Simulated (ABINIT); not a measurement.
# Hubbard response calculation of MnSb (part 4 of 4)

Continued. System: MnSb (P6₃/mmc, 4 atoms in the cell). Method: Kohn-Sham DFT of a periodic cell, LDA, DFT+U, JTH PAW LDA v2.0, spin-polarised (ABINIT 10.8.3); cutoff 598.65 eV, 4×4×2 k-mesh, fermi-dirac of 0.05 eV, collinear spins. The structure derives from an entry of the Crystallography Open Database.

Geometry of the input (Å; fractional positions):
```
4.1500  0.0000  0.0000
-2.0750  3.5940  0.0000
0.0000  0.0000  5.7800
Mn 0.0000  0.0000  0.5000
Mn 0.0000  0.0000  0.0000
Sb 0.6667  0.3333  0.7500
Sb 0.3333  0.6667  0.2500
```

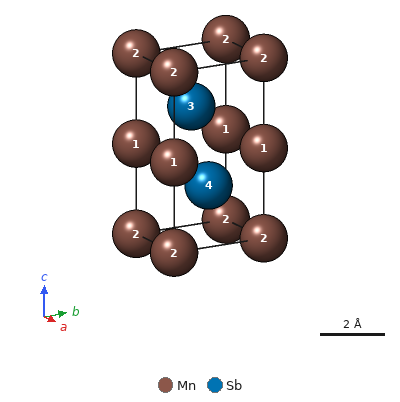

*The structure as given in the input (spheres-only view of the cell of the calculation, seen slightly off an axis; atoms are numbered from 1 in the order of the input).*

What the program printed, continued:
```
 Real(R)+Recip(G) space primitive vectors, cartesian coordinates (Bohr,Bohr^-1):
 R(1)=  7.8423634  0.0000000  0.0000000  G(1)=  0.1275126  0.0736194  0.0000000
 R(2)= -3.9211817  6.7916859  0.0000000  G(2)=  0.0000000  0.1472388  0.0000000
 R(3)=  0.0000000  0.0000000 10.9226170  G(3)=  0.0000000  0.0000000  0.0915532
 Unit cell volume ucvol=  5.8176992E+02 bohr^3
 Angles (23,13,12)=  9.00000000E+01  9.00000000E+01  1.20000000E+02 degrees

 Coarse grid specifications (used for wave-functions):

 getcut: wavevector=  0.0000  0.0000  0.0000  ngfft=  36  36  48
         ecut(hartree)=     22.000   => boxcut(ratio)=   2.08132

 Fine grid specifications (used for densities):

 getcut: wavevector=  0.0000  0.0000  0.0000  ngfft=  48  48  72
         ecut(hartree)=     44.000   => boxcut(ratio)=   2.04976
--------------------------------------------------------------------------------

-inwffil : will read wavefunctions from disk file runi_DS3_WFK

 ******************************************
 DFT+U Method used: FLL
 ******************************************

================================================================================

--- !BeginCycle
iteration_state: {dtset: 3, }
solver: {iscf: 17, nstep: 120, nline: 4, wfoptalg: 10, }
tolerances: {tolvrs: 1.00E-09, }
...

     iter   Etot(hartree)      deltaE(h)  residm     nres2   difmagsph maxmagsph
 ETOT  1  -375.39411409789    -3.754E+02 4.662E-06 1.845E-01 3.002E+00 3.002E+00
 ETOT  2  -375.39677435971    -2.660E-03 2.768E-05 4.115E+00 1.683E-01 3.079E+00
 ETOT  3  -375.39388394128     2.890E-03 6.648E-04 1.304E-02 1.483E-01 2.982E+00
 ETOT  4  -375.39397774706    -9.381E-05 1.365E-05 5.021E-03 6.097E-03 2.979E+00
 ETOT  5  -375.39397450174     3.245E-06 1.402E-06 6.156E-04 6.576E-03 2.973E+00
 ETOT  6  -375.39397444296     5.878E-08 4.583E-07 5.913E-05 1.741E-03 2.974E+00
 ETOT  7  -375.39397447220    -2.924E-08 4.325E-07 2.059E-05 3.383E-04 2.974E+00
 ETOT  8  -375.39397451166    -3.946E-08 1.954E-07 1.252E-05 2.652E-04 2.975E+00
 ETOT  9  -375.39397454585    -3.419E-08 2.036E-07 1.033E-05 2.898E-04 2.975E+00
 ETOT 10  -375.39397456597    -2.012E-08 9.376E-08 1.161E-06 5.272E-04 2.975E+00
 ETOT 11  -375.39397457210    -6.137E-09 1.005E-07 7.086E-07 9.126E-06 2.975E+00
 ETOT 12  -375.39397457676    -4.656E-09 4.616E-08 3.993E-07 1.424E-04 2.976E+00
 ETOT 13  -375.39397457809    -1.330E-09 5.088E-08 8.547E-08 1.895E-05 2.976E+00
 ETOT 14  -375.39397457929    -1.205E-09 2.295E-08 5.671E-08 3.020E-05 2.976E+00
 ETOT 15  -375.39397457959    -2.962E-10 2.592E-08 5.328E-09 2.494E-05 2.976E+00
 ETOT 16  -375.39397457966    -6.708E-11 1.162E-08 1.787E-09 5.956E-06 2.976E+00
 ETOT 17  -375.39397457968    -1.916E-11 1.321E-08 9.893E-10 2.956E-06 2.976E+00

 At SCF step   17       nres2   =  9.89E-10 < tolvrs=  1.00E-09 =>converged.

 Cartesian components of stress tensor (hartree/bohr^3)
  sigma(1 1)=  4.39676457E-04  sigma(3 2)=  7.14217741E-12
  sigma(2 2)=  4.39676423E-04  sigma(3 1)= -5.50680853E-11
  sigma(3 3)=  4.39027990E-04  sigma(2 1)=  3.26323450E-11

--- !ResultsGS
iteration_state: {dtset: 3, }
comment   : Summary of ground state results
lattice_vectors:
- [  7.8423634,   0.0000000,   0.0000000, ]
- [ -3.9211817,   6.7916859,   0.0000000, ]
- [  0.0000000,   0.0000000,  10.9226170, ]
lattice_lengths: [   7.84236,    7.84236,   10.92262, ]
lattice_angles: [ 90.000,  90.000, 120.000, ] # degrees, (23, 13, 12)
lattice_volume:   5.8176992E+02
convergence: {deltae: -1.916E-11, res2:  9.893E-10, residm:  1.321E-08, diffor: null, }
etotal    :  -3.75393975E+02
entropy   :   0.00000000E+00
fermie    :   2.74502770E-01
cartesian_stress_tensor: # hartree/bohr^3
- [  4.39676457E-04,   3.26323450E-11,  -5.50680853E-11, ]
- [  3.26323450E-11,   4.39676423E-04,   7.14217741E-12, ]
- [ -5.50680853E-11,   7.14217741E-12,   4.39027990E-04, ]
pressure_GPa:  -1.2929E+01
xred      :
- [  0.0000E+00,   0.0000E+00,   5.0000E-01, Mn]
- [  0.0000E+00,   0.0000E+00,   0.0000E+00, Mn]
- [  6.6667E-01,   3.3333E-01,   7.5000E-01, Sb]
- [  3.3333E-01,   6.6667E-01,   2.5000E-01, Sb]
cartesian_forces: # hartree/bohr
- [ -1.41254554E-09,   3.57135820E-09,  -1.24563860E-08, ]
- [  6.06290601E-09,   4.61010495E-09,   1.19580813E-08, ]
- [ -4.38847235E-09,  -4.85212604E-09,   6.93778463E-05, ]
- [ -2.61888125E-10,  -3.32933711E-09,  -6.93773480E-05, ]
force_length_stats: {min:   1.30350081E-08, max:   6.93778466E-05, mean:   3.46956018E-05, }
...

 Integrated electronic and magnetization densities in atomic spheres:
 ------------------------------------------------------------------------------------------------------------
 Radius=ratsph(iatom), smearing ratsm=  0.0000. Diff(up-dn)=approximate z local magnetic moment.
    Atom    Radius    up_density   dn_density  Total(up+dn)  Diff(up-dn)
    1 Mn   2.11192     8.051282     5.075719     13.127001     2.975563
    2 Mn   2.11192     8.049633     5.085894     13.135527     2.963738
    3 Sb   2.40089     6.179528     6.313892     12.493420    -0.134364
    4 Sb   2.40089     6.179528     6.313892     12.493420    -0.134364
 ------------------------------------------------------------------------------------------------------------
  Sum:                28.459971    22.789397     51.249368     5.670574
 Total magnetization (from the atomic spheres):                5.670574
 Total magnetization (exact up - dn):                          5.917473

 ---------- DFT+U DATA ---------------------------------------------------

 ====== For Atom     1, occupations for correlated orbitals. lpawu =   2

 Atom   1. Occ. for lpawu and for spin  1 =   3.87226
 Atom   1. Occ. for lpawu and for spin  2 =   0.92756
 => On atom   1,  local Mag. for lpawu is       -2.944709

 == Occupation matrix for correlated orbitals:

 Occupation matrix for spin  1
     0.78736   -0.00000    0.00000   -0.06037   -0.00000
    -0.00000    0.75238   -0.00000   -0.00000   -0.06037
     0.00000   -0.00000    0.79278   -0.00000   -0.00000
    -0.06037   -0.00000   -0.00000    0.75238   -0.00000
    -0.00000   -0.06037   -0.00000   -0.00000    0.78736

 Occupation matrix for spin  2
     0.15225    0.00000    0.00000    0.03975    0.00000
     0.00000    0.19056    0.00000    0.00000    0.03975
     0.00000    0.00000    0.24194   -0.00000   -0.00000
     0.03975    0.00000   -0.00000    0.19056   -0.00000
     0.00000    0.03975   -0.00000   -0.00000    0.15225

 ====== For Atom     2, occupations for correlated orbitals. lpawu =   2

 Atom   2. Occ. for lpawu and for spin  1 =   3.87319
 Atom   2. Occ. for lpawu and for spin  2 =   0.93907
 => On atom   2,  local Mag. for lpawu is       -2.934122

 == Occupation matrix for correlated orbitals:

 Occupation matrix for spin  1
     0.78772   -0.00000    0.00000    0.06026    0.00000
    -0.00000    0.75262    0.00000    0.00000    0.06026
     0.00000    0.00000    0.79252   -0.00000   -0.00000
     0.06026    0.00000   -0.00000    0.75262   -0.00000
     0.00000    0.06026   -0.00000   -0.00000    0.78772

 Occupation matrix for spin  2
     0.15348   -0.00000   -0.00000   -0.03915   -0.00000
    -0.00000    0.19311    0.00000   -0.00000   -0.03915
    -0.00000    0.00000    0.24591   -0.00000    0.00000
    -0.03915   -0.00000   -0.00000    0.19311   -0.00000
    -0.00000   -0.03915    0.00000   -0.00000    0.15348

 ---------- calculate U, (J) start ----------

 All pawujat  ok and equal to   1
 macro_uj=1 and nspden=2: standard determination of Hubbard U-parameter

*********************************************************************
************************  Linear Response U  ************************

 Info printed for perturbed atom:    1

  Perturbations           Occupations
 --------------- -----------------------------
    alpha [eV]     Unscreened      Screened
 --------------- -----------------------------
   0.0000000000   4.8115742726   4.8115742726
   0.1000000000   4.7722523170   4.7998203877

                    Scalar response functions:
                    Chi0 [eV^-1]:     -0.87382
                    Chi [eV^-1]:      -0.11754

 The scalar U from the two-point regression scheme is   7.36343 eV.
*********************************************************************
*********************************************************************
Note: For more reliable linear regressions of the response
matrices, it is advised that you have more than two points.
See the LRUJ protocol for more information.

 URES      ii    nat       r_max    U(J)[eV]   U_ASA[eV]   U_inf[eV]
 URES       1      2     5.46130     4.01315     3.08890     2.57971
 URES       2     16    14.00650     6.75709     5.20089     4.34355
 URES       3     54    20.57410     7.06400     5.43712     4.54084
 URES       4    128    28.01300     7.13660     5.49300     4.58751
 URES       5    250    34.72480     7.16215     5.51267     4.60394

 ---------- calculate U, (J) end --------------

================================================================================

 ----iterations are completed or convergence reached----

 Mean square residual over all n,k,spin=   10.392E-12; max=  13.214E-09
 reduced coordinates (array xred) for    4 atoms
       0.000000000000      0.000000000000      0.500000000000
       0.000000000000      0.000000000000      0.000000000000
       0.666666666667      0.333333333333      0.750000000000
       0.333333333333      0.666666666667      0.250000000000
 rms dE/dt=  3.0936E-04; max dE/dt=  7.5778E-04; dE/dt below (all hartree)
    1      -0.000000003524     -0.000000053172      0.000000130475
    2      -0.000000062149     -0.000000030914     -0.000000136195
    3       0.000000019814     -0.000000007632     -0.000757793224
    4      -0.000000012548     -0.000000001793      0.000757776619

 cartesian coordinates (angstrom) at end:
    1      0.00000000000000     0.00000000000000     2.88999999802961
    2      0.00000000000000     0.00000000000000     0.00000000000000
    3      2.07499999859310     1.19800180777773     4.33499999704442
    4     -0.00000000000000     2.39600361555546     1.44499999901481

 cartesian forces (hartree/bohr) at end:
    1     -0.00000000141255     0.00000000357136    -0.00000001245639
    2      0.00000000606291     0.00000000461010     0.00000001195808
    3     -0.00000000438847    -0.00000000485213     0.00006937784629
    4     -0.00000000026189    -0.00000000332934    -0.00006937734798
 frms,max,avg= 2.8323286E-05 6.9377846E-05   1.862E-09  4.517E-09  5.110E-10 h/b

 cartesian forces (eV/Angstrom) at end:
    1     -0.00000007263601     0.00000018364662    -0.00000064053312
    2      0.00000031176716     0.00000023706113     0.00000061490927
    3     -0.00000022566432    -0.00000024950635     0.00356755229568
    4     -0.00000001346683    -0.00000017120140    -0.00356752667182
 frms,max,avg= 1.4564419E-03 3.5675523E-03   9.574E-08  2.323E-07  2.627E-08 e/A
 length scales=  7.842363417200  7.842363417200 10.922617000300 bohr
              =  4.149999997186  4.149999997186  5.779999996059 angstroms
 Fermi (or HOMO) energy (hartree) =   0.27450   Average Vxc (hartree)=  -0.38217
 Magnetization (Bohr magneton)=  5.91747128E+00
 Total spin up =  3.29587356E+01   Total spin down =  2.70412644E+01
 Eigenvalues (hartree) for nkpt=  20  k points, SPIN UP:
 kpt#   1, nband= 38, wtk=  0.03125, kpt=  0.0000  0.0000  0.0000 (reduced coord)
  -2.67596   -2.67185   -1.54383   -1.54383   -1.53992   -1.53992   -1.53565   -1.53051
  -0.79106   -0.79106   -0.79042   -0.79035   -0.79023   -0.79023   -0.78984   -0.78984
  -0.78979   -0.78979   -0.15936   -0.05309    0.06402    0.13215    0.13215    0.15893
   0.17455    0.17455    0.18459    0.18459    0.21243    0.21243    0.26006    0.28367
   0.28367    0.35312    0.35312    0.35823    0.37800    0.42389
      occupation numbers for kpt#   1
   1.00000    1.00000    1.00000    1.00000    1.00000    1.00000    1.00000    1.00000
   1.00000    1.00000    1.00000    1.00000    1.00000    1.00000    1.00000    1.00000
   1.00000    1.00000    1.00000    1.00000    1.00000    1.00000    1.00000    1.00000
   1.00000    1.00000    1.00000    1.00000    1.00000    1.00000    0.99962    0.00675
   0.00675    0.00000    0.00000    0.00000    0.00000    0.00000
 prteigrs : prtvol=0 or 1, do not print more k-points.

 Eigenvalues (hartree) for nkpt=  20  k points, SPIN DOWN:
 kpt#   1, nband= 38, wtk=  0.03125, kpt=  0.0000  0.0000  0.0000 (reduced coord)
  -2.55941   -2.55583   -1.42899   -1.42899   -1.42569   -1.42554   -1.42554   -1.42070
  -0.79225   -0.79225   -0.79177   -0.79170   -0.79141   -0.79141   -0.79109   -0.79109
  -0.79104   -0.79104   -0.15777   -0.05532    0.07689    0.17705    0.17705    0.23376
   0.26025    0.26025    0.27417    0.27417    0.28750    0.28750    0.31198    0.31198
   0.35526    0.35719    0.38279    0.40595    0.40595    0.45410
      occupation numbers for kpt#   1
   1.00000    1.00000    1.00000    1.00000    1.00000    1.00000    1.00000    1.00000
   1.00000    1.00000    1.00000    1.00000    1.00000    1.00000    1.00000    1.00000
   1.00000    1.00000    1.00000    1.00000    1.00000    1.00000    1.00000    1.00000
   0.99957    0.99957    0.54469    0.54469    0.00085    0.00085    0.00000    0.00000
   0.00000    0.00000    0.00000    0.00000    0.00000    0.00000
 prteigrs : prtvol=0 or 1, do not print more k-points.

--- !EnergyTerms
iteration_state     : {dtset: 3, }
comment             : Components of total free energy in Hartree
kinetic             :  3.37722679165076E+01
hartree             :  1.00019586807061E+02
xc                  : -1.21158414630150E+01
Ewald energy        : -2.40420485721063E+02
psp_core            :  1.09219475433627E+01
local_psp           : -2.83901276718312E+02
PAW spherical_terms :  1.63135549482805E+01
internal            : -3.75410246687178E+02
'-kT*entropy'       : -1.36599035856775E-03
total_energy        : -3.75411612677536E+02
total_energy_eV     : -1.02154703937951E+04
...

--- !EnergyTermsDC
iteration_state     : {dtset: 3, }
comment             : '"Double-counting" decomposition of free energy'
band_energy         : -4.08909223551702E+01
Ewald energy        : -2.40420485721063E+02
psp_core            :  1.09219475433627E+01
xc_dc               : -9.70790087298630E+01
PAW spherical_terms : -7.92413932658440E+00
internal            : -3.75392608589318E+02
'-kT*entropy'       : -1.36599035856775E-03
total_energy_dc     : -3.75393974579676E+02
total_energy_dc_eV  : -1.02149904367015E+04
...

--- !EnergyTermsWithPAWCore
iteration_state     : {dtset: 3, }
comment             : 'Components of total free energy, including PAW core contributions'
Total energy        : -1.52653066303244E+04
Total energy DC     : -1.52652889922265E+04
Total energy (eV)   : -4.15390154881092E+05
Total energy DC (eV): -4.15389674923998E+05
...

 Cartesian components of stress tensor (hartree/bohr^3)
  sigma(1 1)=  4.39676457E-04  sigma(3 2)=  7.14217741E-12
  sigma(2 2)=  4.39676423E-04  sigma(3 1)= -5.50680853E-11
  sigma(3 3)=  4.39027990E-04  sigma(2 1)=  3.26323450E-11

-Cartesian components of stress tensor (GPa)         [Pressure= -1.2929E+01 GPa]
- sigma(1 1)=  1.29357280E+01  sigma(3 2)=  2.10130114E-07
- sigma(2 2)=  1.29357270E+01  sigma(3 1)= -1.62015901E-06
- sigma(3 3)=  1.29166494E+01  sigma(2 1)=  9.60076737E-07

== END DATASET(S) ==============================================================
================================================================================

 -outvars: echo values of variables after computation  --------
            acell      7.8423634172E+00  7.8423634172E+00  1.0922617000E+01 Bohr
           etotal1    -3.7542933902E+02
           etotal2    -3.7540279948E+02
           etotal3    -3.7539397458E+02
            fcart1    -1.0743971205E-08 -1.4974438191E-09  8.6904461229E-09
                       6.8583973529E-10 -8.6637807548E-09 -9.1481526342E-09
                       4.0708706776E-09  2.2601728589E-09 -7.9365226302E-05
                       5.9872607916E-09  7.9010517150E-09  7.9365684009E-05
            fcart2     5.5378636724E-10  4.1036863018E-10  2.5270374382E-08
                      -5.2480871827E-09  2.0934445142E-09 -2.4429540394E-08
                       4.2411956913E-10 -2.1510403253E-09  3.5040561166E-05
                       4.2701812464E-09 -3.5277281906E-10 -3.5041402000E-05
            fcart3    -1.4125455387E-09  3.5713582041E-09 -1.2456385970E-08
                       6.0629060144E-09  4.6101049518E-09  1.1958081321E-08
                      -4.3884723510E-09 -4.8521260432E-09  6.9377846289E-05
                      -2.6188812465E-10 -3.3293371128E-09 -6.9377347985E-05
            rprim      1.0000000000E+00  0.0000000000E+00  0.0000000000E+00
                      -5.0000000000E-01  8.6602540380E-01  0.0000000000E+00
                       0.0000000000E+00  0.0000000000E+00  1.0000000000E+00
           strten1     4.4486840614E-04  4.4486839202E-04  4.4187519164E-04
                      -1.9033326951E-13 -1.9670699668E-11 -1.0995758334E-11
           strten2     4.4101156757E-04  4.4101155866E-04  4.3974386446E-04
                      -5.3736426699E-13  2.1238847926E-11  1.6525325293E-11
           strten3     4.3967645693E-04  4.3967642285E-04  4.3902798980E-04
                       7.1421774103E-12 -5.5068085303E-11  3.2632345035E-11
           xangst      0.0000000000E+00  0.0000000000E+00  2.8899999980E+00
                       0.0000000000E+00  0.0000000000E+00  0.0000000000E+00
                       2.0749999986E+00  1.1980018078E+00  4.3349999970E+00
                      -8.1421037665E-17  2.3960036156E+00  1.4449999990E+00
             xred      0.0000000000E+00  0.0000000000E+00  5.0000000000E-01
                       0.0000000000E+00  0.0000000000E+00  0.0000000000E+00
                       6.6666666667E-01  3.3333333333E-01  7.5000000000E-01
                       3.3333333333E-01  6.6666666667E-01  2.5000000000E-01
 Calculation completed.
```

File lruj.log:
```
.Version 10.8.3 of LRUJ
--------------------------------------------------------|---------------------------------------
 Linear:        -0.8811386    -0.1175705     7.3706415  |    0.0003590    0.0000018    0.0004810
 Quadratic:     -0.8806397    -0.1175688     7.3701176  |    0.0000336    0.0000014    0.0001102
*************************************************************************************************
*************************************************************************************************
```

Key numbers:

| quantity | value |
| --- | --- |
| outcome | converged |
| space group (tolerance 0.01 Å) | P6₃/mmc (194) |
| electrons treated | 60 |
| free energy | −10215.4710 eV |
| Fermi energy of the self-consistent step | 7.459 eV |
| gap on the k-point mesh | none (metallic) |
| net moment of the cell | 5.91 μB |
| pressure | −12.99 GPa |
| largest force (length of the vector) | under 0.001 eV/Å |
| wall time | 16 min |
| peak memory | 0.22 GiB |

Notes:

Points of doubt noted for this run: cell small for linear response; cutoff too low for stress. The k-point mesh may be coarse for a cell of this size, so the results may not be converged.

Hardware used: one thread of Arm Neoverse V1. The host was shared with other jobs.
